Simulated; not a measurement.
```
B N
1.0
     1.27731    2.21237    0.00000
     0.00000    0.00000   -4.22455
    -2.55462    0.00000    0.00000
B N
2 2
Direct
  0.33333 0.00019 0.71237
  0.66667 0.50019 0.28763
  0.33333 0.37481 0.61774
  0.66667 0.87481 0.38226
```

Space group P2₁; a structure from a database of computed crystals, not necessarily the ambient phase; changed on purpose from its base cell (mode 4 frozen in at -0.125 Å, strain +e along z and -e/2 along x and y +0.0000); not relaxed (largest force 1.5 eV/Å).

Method: DFT PBE, scalar-relativistic, plane waves, PAW.

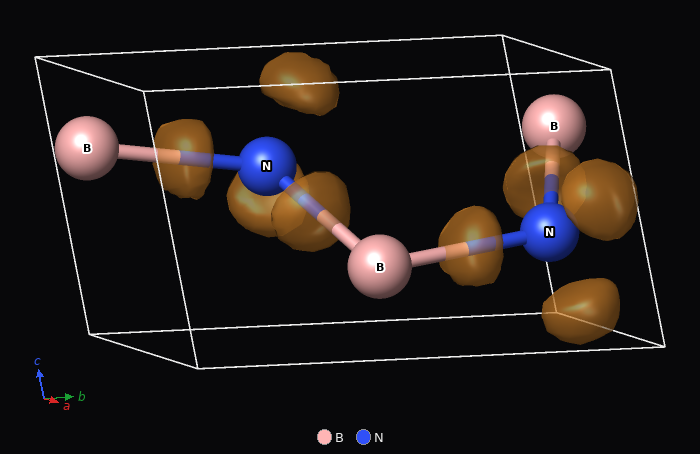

BN. Isosurface of the electron localisation function at 0.85 (orange), seen slightly off an axis. Core shells and regions of very low density are left out. Sticks mark near contacts.

Question: Where are the electrons localised?

Answer: The surface consists of eight regions between bonded B–N atoms (shared pairs), counted in one cell of 4 atoms. Any copies at cell faces, edges or corners count once.

Values along some short contacts:
B–N (1.56 Å): the ELF peaks at about 0.95 between the atoms (a polar covalent bond). B–N (1.60 Å): the ELF peaks at about 0.95 between the atoms (a shared but strongly polarised pair).

Question: Does the calculation give a band gap?

Answer: It is gapped, with a Kohn–Sham gap of 5.0 eV at the computed k-points, an upper bound to the gap of this method.

The PBE single point behind this (4 atoms in its input) took 13 s on one thread of Intel Xeon Platinum 8259CL (Skylake/Cascade Lake), with a peak memory of 0.46 GiB. Command: `dft run input.yaml --threads 1 --pin off --max-ram 2048MiB --backend cpu --events-out ev --progress --plain --runs-dir out`. The host was shared with other jobs. The program was a development build.
